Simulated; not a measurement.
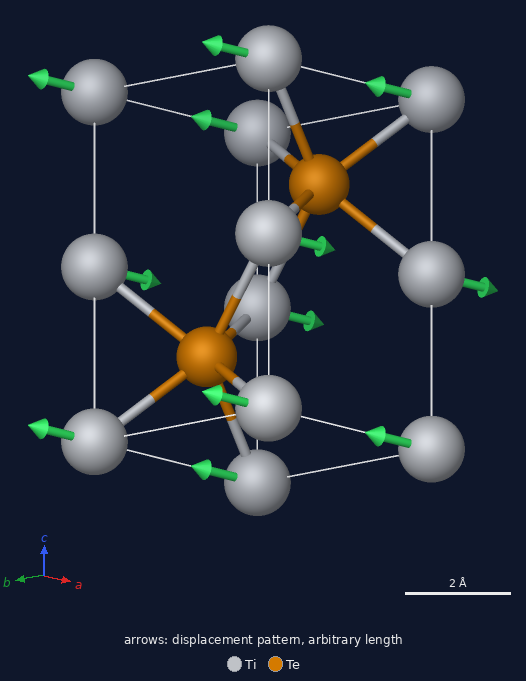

One vibrational mode of crystalline TiTe at the zone centre. The green arrows give the relative displacements of the atoms. The picture is a ball-and-stick view of the cell of the calculation, seen from a free direction.

All numbers below come from DFT PBE, scalar-relativistic, plane waves, PAW. (plane-wave cutoff 420 eV; k-point mesh 12 × 12 × 6; occupations fermi dirac; smearing width 0.15 eV; no spin polarisation)

The frequencies depend somewhat on the k-mesh and the smearing.

**Give the symmetry, activity and frequency of this mode.**

This is the E₂u mode (doubly degenerate; one member of the set is drawn) at 5.94 THz, optical level 3 of 6, counted from below, silent by symmetry (neither infrared- nor Raman-active). The Te atoms stay at rest; all motion is along a; atoms of one kind move against one another, with no net shift of their sublattice.

Run time: the PBE phonon run behind this took 10 min of wall time on one thread of Intel Xeon at 2.7 GHz, with a peak memory of 1.8 GiB. The host was shared, and the program was a development build.
